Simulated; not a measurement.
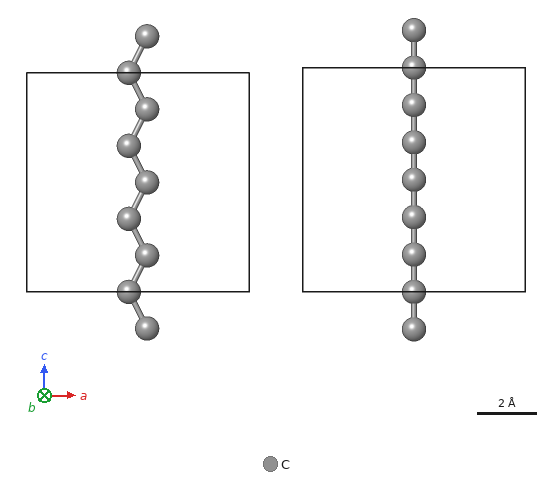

Two geometries of a wire of composition C, drawn at one scale. One is the start of a relaxation, the other its converged end. A ball-and-stick model of the 3 repeat of the cell, with the vacuum cut short, seen along the b axis.

Theory: DFT PBE, scalar-relativistic, plane waves, PAW. (plane-wave cutoff 420 eV; k-point mesh 1 × 1 × 26; occupations gaussian; smearing width 0.05 eV; collinear spin; cell relaxed at fixed a, b, alpha, beta, gamma; force threshold 0.01 eV/Å; at most 45 steps)

Which one is relaxed?

The right one is the relaxed one. Case: zigzag chain of atoms. The largest moves relative to the structure's centre, 0.31 Å, are those of C atoms. Along the periodic axis the drawn cell goes c 7.516 → 7.696 Å (+2.4 %). Among the contacts that change: C–C 1.401 → 1.283 Å. Bond angles that change, for instance: C–C–C 126.9° → 180.0°. After 5 accepted moves (6 points after the start) the energy has fallen by 1.377 eV per cell of the calculation. The largest force component goes from 5.5 to under 0.0001 eV/Å. The SCF was repeated once at an unchanged geometry on a basis and grid sized afresh for the cell, which shifted the energy by 1.5 meV per cell of the calculation at most. The program noted that the starting moments weren't kept. The run may lie on a higher electronic state than the lowest, so the end point isn't shown to be the ground-state structure.

Limits of the set-up: the k-point mesh may be coarse for a cell with partly filled bands.

A run of the PBE cell relaxation behind this (2 atoms in its input) needed 43 s (wall time) on 2 threads of Arm Neoverse N1, with a peak memory of 0.43 GiB. The command was `dft run input.yaml --threads 2 --pin off --max-ram 5120MiB --backend cpu --events-out ev --progress --plain --runs-dir out`. The host was shared with other jobs. The program was a development build.
